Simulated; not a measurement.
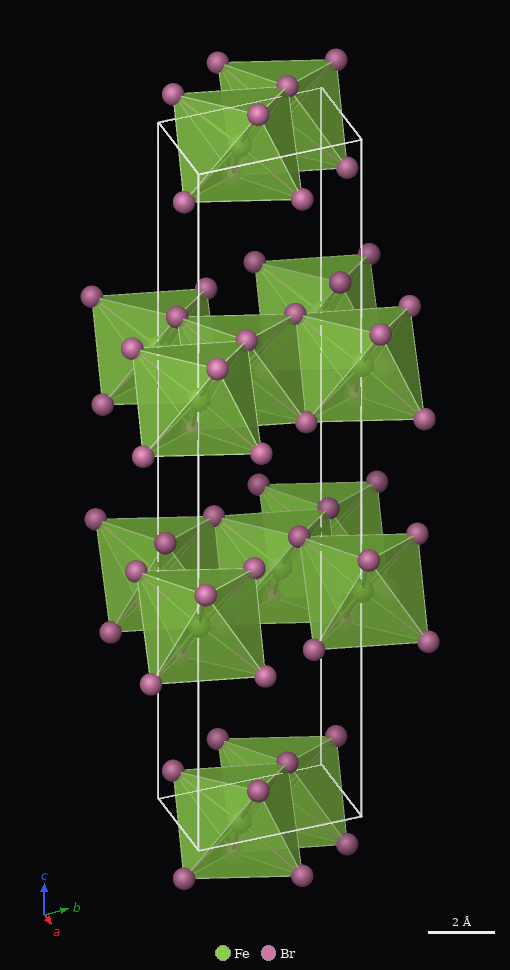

A polyhedral picture of a crystal structure, seen slightly off an axis. The parallelepiped is the conventional unit cell. Some atoms of the next cells are drawn as well.

Unit-cell dimensions: a = 6.580 Å, b = 6.580 Å, c = 21.312 Å, α = 90.00°, β = 90.00°, γ = 120.00°.

The bonds drawn are Br–Fe up to 3.23 Å (cut-off distances).

The composition is FeBr3.

State the lattice type.

Answer. Rhombohedral (trigonal R) lattice; the crystal system is trigonal.

What surrounds each Fe atom?

Answer. Six Br in a distorted octahedral arrangement at about 2.6 Å.

How do the bonded atoms link up through the crystal?

Answer. The bonds build FeBr3 layers parallel to (001).

The model was built from a structure listed in the Materials Project. The structure drawn was relaxed with DFT PBE, scalar-relativistic, plane waves, PAW.

Run time: the PBE cell relaxation behind this (8 atoms in its input) took 11 min on one thread of Intel Xeon 6975P-C (Granite Rapids), with a peak memory of 1.1 GiB. The host was shared, so the time is rough. The program was a development build.
